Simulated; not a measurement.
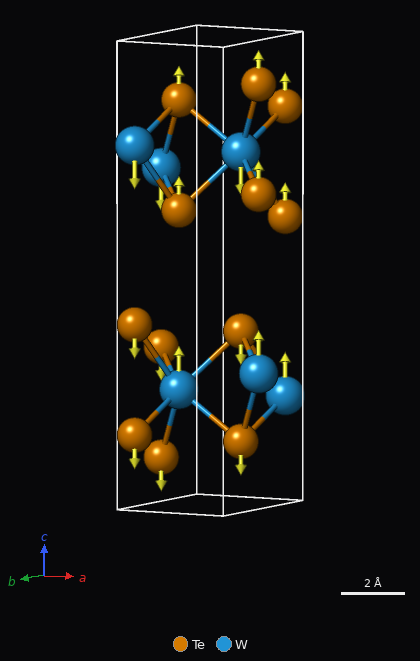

One vibrational mode of solid Te2W at the zone centre. Displacements are drawn as yellow arrows; their common scale and sign are arbitrary. A ball-and-stick model of the cell of the calculation, seen from a free direction.

These are results of DFT PBE, scalar-relativistic, plane waves, PAW, not measurements. Set-up: plane-wave cutoff 420 eV; k-point mesh 12 × 12 × 2; occupations fixed; no spin polarisation.

Frequencies are those without the non-analytic (LO–TO) term.

Q: What mode is this, and where does it lie in the spectrum?

A: This is the B₁g mode at 7.13 THz, the highest optical level, silent by symmetry (neither infrared- nor Raman-active). All motion is along c; atoms of one kind move against one another, with no net shift of any sublattice; the kinetic energy is shared as W 58 %, Te 42 %.

The PBE phonon run behind this took 23 min of wall time on one thread of Intel Xeon 6975P-C (Granite Rapids), with a peak memory of 2.1 GiB. The host was shared, so the time is rough. The program was a development build.
